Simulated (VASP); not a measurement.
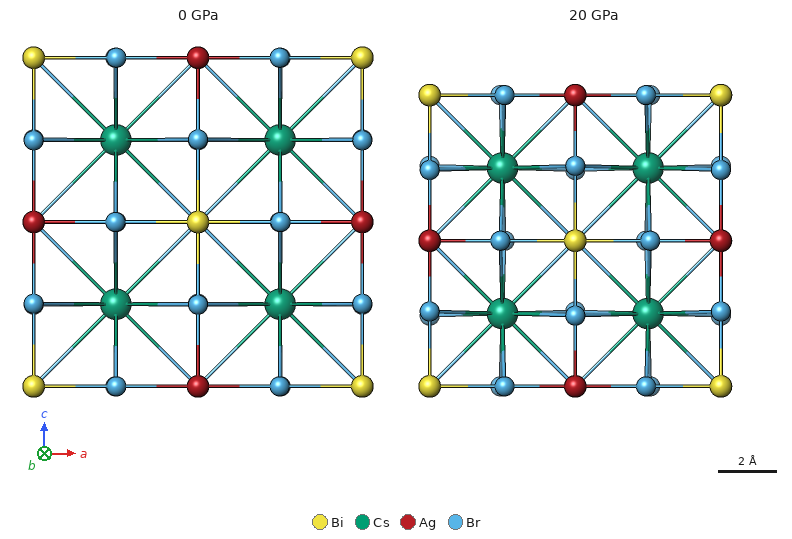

A crystal of Cs2AgBiBr6 (set up in Fm-3m), relaxed (cell and atoms) at several target pressures. The picture shows the first and the last member. Style: ball-and-stick. Shown: the conventional cell (4 times the calculation's cell), along the b axis. Lengths and directions refer to the drawn axes.

Computed with VASP 6.6.1: PBE, VASP PAW PBE potentials, recommended. (plane-wave cutoff 600 eV; k-point mesh 3 × 3 × 3; occupations fermi-dirac; smearing width 0.05 eV; no spin polarisation)

| pressure (GPa) | volume (Å³/atom) | a (Å) |
| --- | --- | --- |
| 0 | 37.746 | 11.472 |
| 2 | 34.940 | 11.181 |
| 5 | ? | ? |
| 10 | 29.554 | 10.574 |
| 20 | 26.270 | 10.167 |

Q: Fill in the missing row.

A: Murnaghan's form V = V₀(1 + B′P/B₀)^(−1/B′), with V₀ = 37.746 Å³ from the row at zero pressure, fits the other rows with B₀ = 22.2 GPa and B′ = 4.47 (largest miss 0.063 Å³). At 5 GPa it gives 37.746 × (1 + 4.47 × 5/22.2)^(−1/4.47) = 32.300 Å³ per atom. The calculation gives 32.336 Å³/atom (a = 10.896 Å). The estimate is 0.036 Å³/atom too low. From the first member to the last: Br–Cs 4.056 → 3.595 Å, Ag–Br 2.852 → 2.469 Å, Bi–Br 2.884 → 2.614 Å.

The whole series:

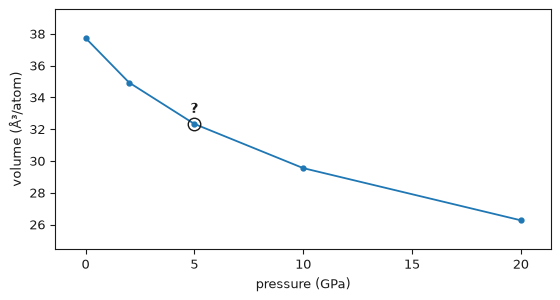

Time and hardware: 5 timed runs behind this (PBE cell relaxation; inputs of 10 atoms) took 16 to 34 min of wall time each (median 25 min), on one MPI rank of Intel Xeon Platinum 8259CL (Skylake/Cascade Lake). Launch command: `mpirun -np 1 vasp_std > vasp.out`. The hosts were shared, so the times are rough.
